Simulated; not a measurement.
System: Zn₂SeS, space group P-4m2 (No. 115).

Input file:
```
crystal:
  lattice:
    - [3.8867024721, 0.0, 0.0]
    - [0.0, 3.8867024721, 0.0]
    - [0.0, 0.0, 5.4906682045]
  atoms:
    - { symbol: Zn, position: [0.5, 0.0, 0.7633286333] }
    - { symbol: Zn, position: [0.0, 0.5, 0.2366713667] }
    - { symbol: Se, position: [0.0, 0.0, 0.5] }
    - { symbol: S, position: [0.5, 0.5, 0.0] }
kpoints:
  mp_grid: { grid: [6, 6, 4] }
hamiltonian:
  xc: pbesol
scf:
  occupations: { method: fixed }
phonons:
  method: dfpt
  dielectric: true
  qpoints: [[0, 0, 0]]
  rigid_motions: translations
```

Run as:
```bash
dft run input.yaml --threads 2 --pin off --max-ram 2211MiB --backend cpu --events-out ev --progress --plain --runs-dir out
```

Method: perturbation theory at the zone centre of a relaxed insulator, optical modes (intensities summed over a level), dielectric tensors and Born charges, a negative frequency is imaginary, spin-unpolarised plane waves. Level: PBEsol.

- periodic directions: 3
- potentials: PAW
- wave cutoff: 420 eV
- k mesh: 6×6×4

Predict the infrared spectrum of the zone-centre phonons.

The strongest infrared line is at 284.8 cm⁻¹, followed by 218.0 (78 % of it), 285.1 (49 % of it) and 212.3 (38 % of it).

```json
{"frequency (cm⁻¹)": "78.0", "degeneracy": "2", "infrared ((debye/Å)²/amu)": "0.001"}
{"frequency (cm⁻¹)": "204.8", "degeneracy": "1", "infrared ((debye/Å)²/amu)": "0"}
{"frequency (cm⁻¹)": "212.3", "degeneracy": "1", "infrared ((debye/Å)²/amu)": "2.98"}
{"frequency (cm⁻¹)": "218.0", "degeneracy": "2", "infrared ((debye/Å)²/amu)": "6.24"}
{"frequency (cm⁻¹)": "284.8", "degeneracy": "2", "infrared ((debye/Å)²/amu)": "7.96"}
{"frequency (cm⁻¹)": "285.1", "degeneracy": "1", "infrared ((debye/Å)²/amu)": "3.92"}
```

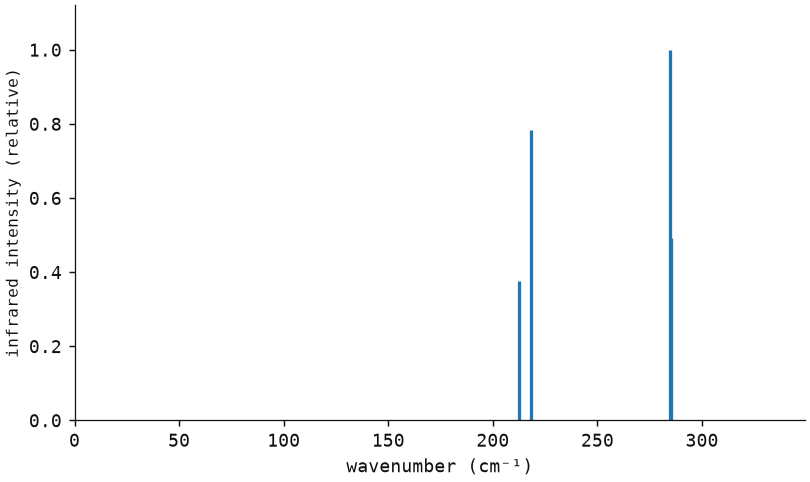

The spectrum is scaled to its strongest line. These are zero-field (TO) frequencies; inactive modes don't show.

Caveats: response not fully shown to be converged on the k mesh.

Cost: the PBEsol phonon run behind this took 4.5 min on 2 threads of Arm Neoverse N1, with a peak memory of 1 GiB. The host was shared, and the program was a development build.
